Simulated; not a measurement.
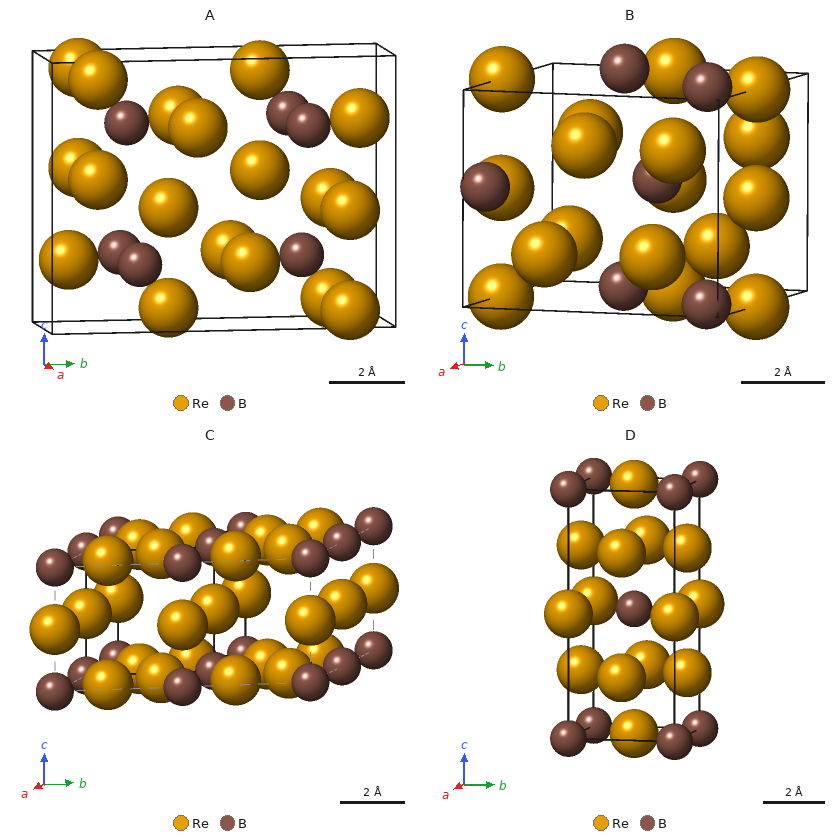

Four structures of Re3B, each relaxed to rest (conventional cells in solid outline, small ones repeated, each panel with its own scale). Method: DFT PBE, scalar-relativistic, plane waves, PAW, without spin polarisation.

Name the structure in each panel.

A: 16 atoms a cell on a base-centred orthorhombic lattice, Cmcm; B: 16 atoms a cell on a base-centred monoclinic lattice, Cc; C: 4 atoms a cell on a primitive hexagonal lattice, P6/mmm; D: 8 atoms a cell on a body-centred tetragonal lattice, I4/mmm.

Rank them by energy, lowest first.

A, then B (+447 meV/atom), D (+819 meV/atom) and C (+1123 meV/atom), energies at zero smearing.

Collect the results in a table.

| panel | structure | E − E(lowest) (meV/atom) | volume (Å³/atom) | gap (eV) |
| --- | --- | --- | --- | --- |
| A | Cmcm | 0 | 12.5 | metal |
| B | Cc | 447 | 13.7 | metal |
| D | I4/mmm | 819 | 13.3 | metal |
| C | P6/mmm | 1123 | 15.1 | metal |

Some of these may be structure types tried for this composition rather than known phases, and the most stable form need not be among them. Gaps are taken on the k-mesh, the band path or extra points of each run.

Run times: 4 timed runs behind this (PBE cell relaxation; inputs of 4 to 8 atoms) took 23 s to 3.2 min of wall time each, on 1 to 2 threads of Arm Neoverse V2 or Intel Xeon 6975P-C (Granite Rapids). The hosts were shared, and the program was a development build.
